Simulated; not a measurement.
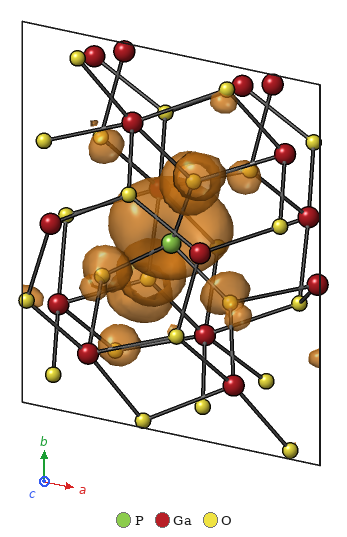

*P on a gallium site in Ga2O3 (40-site supercell, relaxed). Density of the Kohn–Sham states between −1.23 and −0.43 eV from the Fermi level (set midway between the highest filled and lowest empty level), scaled to one electron: orange surface at 0.02 1/Å³, in the supercell (defect at the centre) seen along the c axis.*

Host space group C2/m; k mesh 2×2×1, Gaussian smearing of 0.05 eV; spin-polarised. Periodic copies of the defect are only 6.1 Å apart, so its states may overlap. The defect started at one place with small seeded moments; other sites and spin states weren't tried.

Method: DFT PBE, scalar-relativistic, plane waves, PAW.

In a PAW calculation such maps are meaningful between the atoms, not at the nuclei.

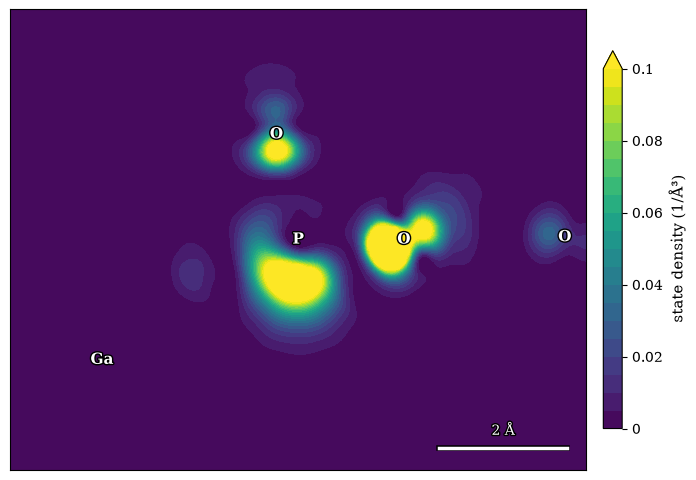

Also shown: a map on a plane through the defect site (centre) and two of its neighbours; periodic copies of the defect may show near the edges.

### Is this a localised defect state, and where does it sit?

The summed density of these states is localised: about 70 % of it stands above the even share that like atoms far from the site hold, and about 50 % lies on the four atoms within 1.7 Å of the site, out of 40. The largest shares are on the P atom at the site (25 %), one O atom 2.1 Å from the site (20 %), one O atom 1.7 Å from the site (10 %) and two O atoms 1.7 Å from the site (10 % together).
Shares are sums over atomic cells sized by the Bader volumes.
Projected on a minimal set of atomic orbitals, a measure other than the cells, its character is O 2p (40 %), P 3s (20 %) and P 3p (15 %).
The window holds 2 spin-orbitals, filled.
The perfect supercell's gap on this k mesh is 2.4 eV (semilocal functionals narrow gaps, and a coarse mesh can miss the band edges).

Cost: 4 timed runs behind this (inputs of 40 atoms) took 5.2 s to 4 min of wall time each, on 4 threads of Intel Xeon Platinum 8175M (Skylake/Cascade Lake). Launch command: `dft run input.yaml --threads 4 --pin off --max-ram 10240MiB --backend cpu --events-out ev --progress --plain --runs-dir out`. The hosts were shared with other jobs. The program was a development build.
